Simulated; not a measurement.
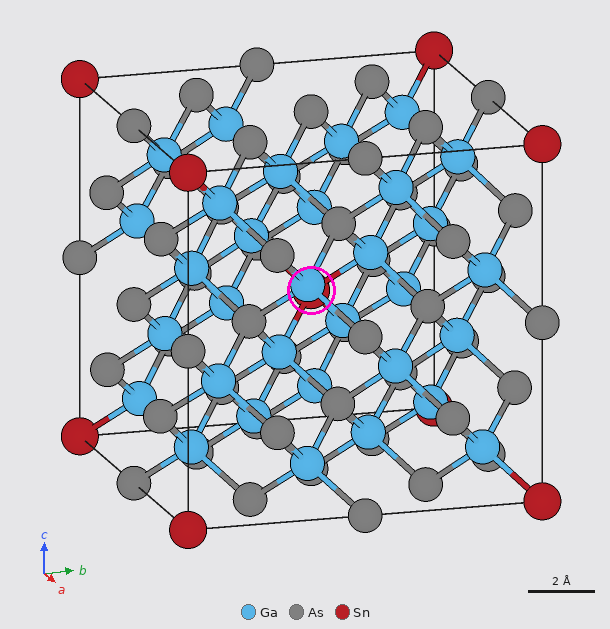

A ball-and-stick rendering, viewed slightly off an axis. The drawn cell (a repeat of the simulation cell) is outlined; an atom on or near a face, edge or corner is repeated at each equivalent position.

Sticks mark As–Ga up to 3.06 Å, Ga–Sn up to 2.77 Å (cut-off distances).

The composition is Ga₁₆SnAs₁₅.

### What is the coordination of As?

Each As has four Ga in a tetrahedral arrangement at about 2.4 Å.

### What kind of network do the bonds form?

The bonds build a three-dimensional framework.

The cell started as a structure listed in the Materials Project, repeated into a supercell with a point defect put in. The atoms were relaxed in a fixed cell with DFT PBEsol, scalar-relativistic, plane waves, PAW.

Timing: the PBEsol relaxation behind this (32 atoms in its input) took 9.1 min on 4 threads of Intel Xeon at 2.1 GHz (Emerald Rapids), with a peak memory of 4.8 GiB. The host was shared with other jobs. The program was a development build.
